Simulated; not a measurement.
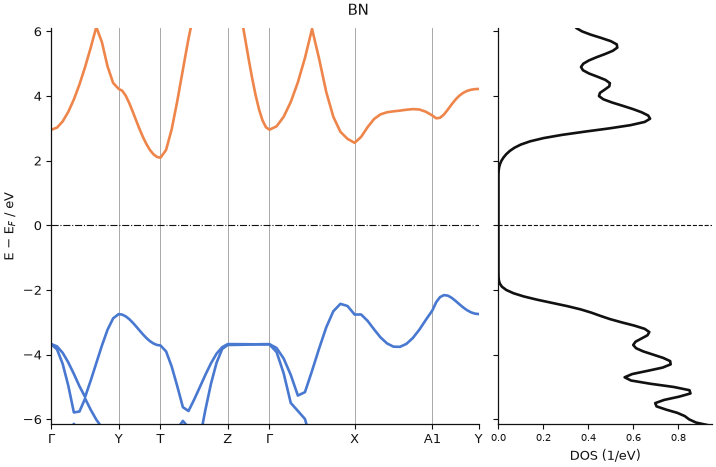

Band structure and density of states. Energies are counted from the Fermi level. The path runs straight from each named point to the next. The DOS curve is built from the levels of the k mesh with Gaussians 0.55 eV wide, which also blur the band edges; ripples of that width can come from the mesh.

System: BN, space group Fmm2 (No. 42), 2 atoms in the primitive cell.

```
N B
1.0
     0.00000    3.49532    2.16609
     1.25163    0.00000    2.16609
     1.25163    3.49532    0.00000
N B
1 1
Direct
  0.66665 0.66665 0.33335
  0.00005 0.00005 0.99995
```

Level of theory: r2SCAN, all-electron LAPW, no spin polarisation, no spin-orbit coupling, 13×13×13 k mesh.

Read off the fundamental gap and say whether it is direct.

An insulator. The gap along this path is 4.25 eV and indirect, from the valence-band top between A1 and Y to the conduction-band bottom at T; the smallest direct gap is 5.17 eV, between Γ and X.

What are the direct gaps at Y, X and T?

The direct gaps are 6.96 eV at Y, 5.31 eV at X and 5.81 eV at T.

LDA, GGA and most meta-GGA functionals understate gaps. The usual form of BN is layered hexagonal. In reduced coordinates of the cell that was run, Y is (−0.5, −0.5, 0), T is (−1, −0.5, −0.5), Z is (−0.5, 0, −0.5), X is (0, −0.366, −0.366) and A1 is (−0.5, −0.699, −0.199).

A run of the r2SCAN band structure behind this (2 atoms in its input) needed 82 s of wall time on one thread of Arm Neoverse V1, with a peak memory of 0.61 GiB. Launch command: `dft run input.yaml --threads 1 --pin off --max-ram 3072MiB --backend cpu --events-out ev --progress --plain --runs-dir out`. The host was shared, and the program was a development build.
